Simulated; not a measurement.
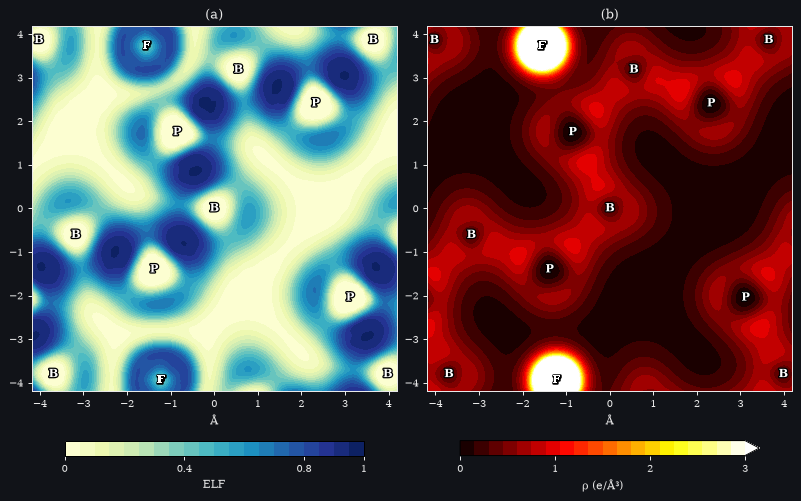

Figure 1: B$_{16}$P$_{16}$F (cell charge −1, with a compensating background) (cell with a defect). (a) ELF; (b) valence electron density on the (001) plane of the calculation cell.

All numbers below come from DFT PBE, scalar-relativistic, plane waves, PAW.

The density is the valence pseudo-density of a PAW calculation; it isn't the true density close to the nuclei.

```
B P F
1.0
    -4.79962   -2.77106   -5.30562
     4.79962    2.77106   -5.30562
     3.19974   -5.54212    5.30562
B P F
16 16 1
Direct
  0.20969 0.04238 0.74920
  0.46148 0.29415 0.25272
  0.33269 0.66790 0.50010
  0.83355 0.16877 0.50182
  0.08512 0.41496 0.00095
  0.58207 0.91869 0.00094
  0.70642 0.53749 0.74732
  0.96008 0.79114 0.25459
  0.41671 0.08330 0.49984
  0.66719 0.33524 0.00091
  0.54333 0.70898 0.25108
  0.04562 0.21783 0.25895
  0.29316 0.45880 0.75077
  0.78759 0.95981 0.74290
  0.91781 0.58439 0.50199
  0.17486 0.83004 0.00090
  0.02310 0.85567 0.74922
  0.27479 0.10739 0.25262
  0.14908 0.48545 0.50451
  0.64550 0.98189 0.49738
  0.89689 0.23206 0.00095
  0.40153 0.72903 0.00091
  0.52095 0.35300 0.74894
  0.77295 0.60497 0.25290
  0.23070 0.89643 0.50044
  0.47938 0.14764 0.00094
  0.35504 0.52192 0.25114
  0.85663 0.02613 0.25576
  0.10485 0.27171 0.75076
  0.60184 0.77132 0.74615
  0.73124 0.39695 0.50146
  0.98371 0.64289 0.00093
  0.90307 0.90075 0.00094
```

Question: Describe what can be read from this map.

Answer: The plane passes through B, P and F nuclei. B–P (1.94 Å): the density is about 0.94 e/Å³ at the midpoint; the ELF peaks at about 0.95 between the atoms. P–F (2.10 Å): ρ at the midpoint is about 0.44 e/Å³; the ELF peaks at about 0.80 in the valence shell of F, 0.6 Å from its nucleus, and drops to about 0.20 between the two atoms: no localised pair shows between them. B–P (1.97 Å): ρ is about 0.88 e/Å³ halfway; the ELF peaks at about 0.95 between the atoms, as expected for a covalent bond. Between the atoms the lowest density in this plane is 0.03 e/Å³. The ELF also peaks beside F, away from the bonds: lone-pair regions.

Question: Does the calculation give a band gap?

Answer: It is gapped, with a Kohn–Sham gap of 1.8 eV at the computed k-points (the band edges may lie off the mesh, which would make the gap smaller).

Timing: a run of the PBE relaxation behind this (33 atoms in its input) took 36 s of wall time on 4 threads of Arm Neoverse V2, with a peak memory of 1 GiB. The command was `dft run input.yaml --threads 4 --pin off --max-ram 8192MiB --backend cpu --events-out ev --progress --plain --runs-dir out`. The host was shared, and the program was a development build.
